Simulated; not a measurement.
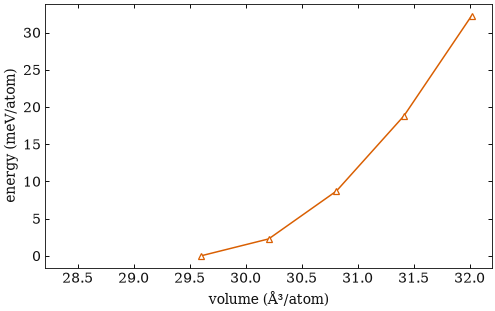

The plot gives the computed energy against volume for Sb, space group R-3m (No. 166).

Cell as given: a = 4.507 Å, b = 4.507 Å, c = 4.507 Å, α = 57.11°, β = 57.11°, γ = 57.11°; 2 atoms.

Calculation: all-electron LAPW DFT, no spin polarisation; energies at scaled volumes of the given cell, shape and fractions fixed, counted from the fit's minimum, third-order Birch-Murnaghan fit. Level: LDA.

- k mesh: 8×8×8
- occupations: Fermi–Dirac
- smearing width: 0.05 eV
- potentials: all electron LAPW, scalar relativistic
- program settings: basis error eV/atom 0.001

The points at volume 28.39 Å³/atom and 29.00 Å³/atom are left out of the plot. What values does the calculation give there?

```
volume (Å³/atom)  energy (meV/atom)
           28.39               9.96
           29.00               2.38
```

Keep in mind: the atomic fractions, and in a volume scan the shape, are frozen while scaling, which makes layered, chain and framework solids too stiff.

A run of the LDA equation of state behind this (2 atoms in its input) needed 1.8 min of wall time on one thread of Arm Neoverse V2. The host was shared, so the time is rough. The program was a development build.
